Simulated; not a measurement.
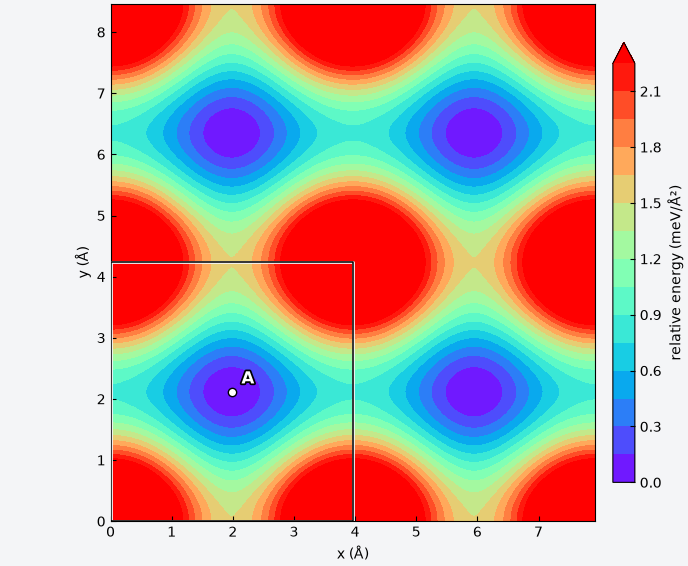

A bilayer of two GeSe sheets (8 atoms in the cell). The upper layer of a bilayer is slid over the lower one; relaxed at each slide: nothing; the origin of the map has Se6 above Se3; the distance between the facing planes is held at 3.71 Å. Places are given modulo a cell vector. The map is drawn in real space over the plane of the slide. The grid has 8 × 8 points; 25 points were computed and 39 follow by symmetry. All energies are given in meV/Å² relative to the lowest grid point. At a held distance the lowest stacking need not be the one that binds best once the distance relaxes. Method: DFT PBE+D3(BJ), scalar-relativistic, plane waves, PAW. Settings: cutoff 420 eV, k-mesh 7×6×1, gaussian smearing 0.05 eV, no spin polarisation.

Drawn: filled contours, the outline of one cell of the 2 × 2 shown, one colour for all values above the top of the scale, the point A. Between grid points the surface is interpolated.

Question: Find the lowest pass out of the well at A.

Answer: The easiest path leads from the well at (4/8, 4/8) of the cell vectors to its copy one period on. Its highest point lies about 0.88 meV/Å² above the bottom of the first well on the interpolated surface, at (0/8, 4/8) of the cell vectors. This is the barrier on the constrained surface; relaxing the other coordinates would change it. Long-range motion along the hardest cell direction needs about 1.5 meV/Å², so the motion is anisotropic.

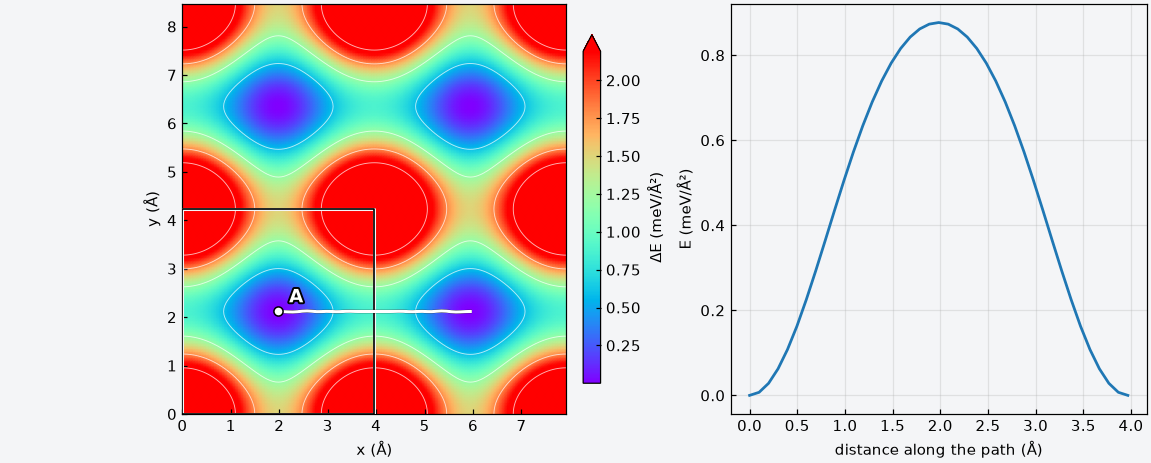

Drawn: a smooth colour map with a few white contour lines, a line along the lowest path, the outline of one cell of the 2 × 2 shown, one colour for all values above the top of the scale, the energy along the path at the right. Between grid points the surface is interpolated.

PAW datasets: the set soft_1.

Timing: the run behind this (8 atoms in its input) took 14 min (wall time) on 2 threads of Arm Neoverse V2. Command: `dft run input.yaml --threads 2 --pin off --max-ram 6144MiB --backend cpu --events-out ev --progress --plain --runs-dir out`. The host was shared with other jobs. The program was a development build.
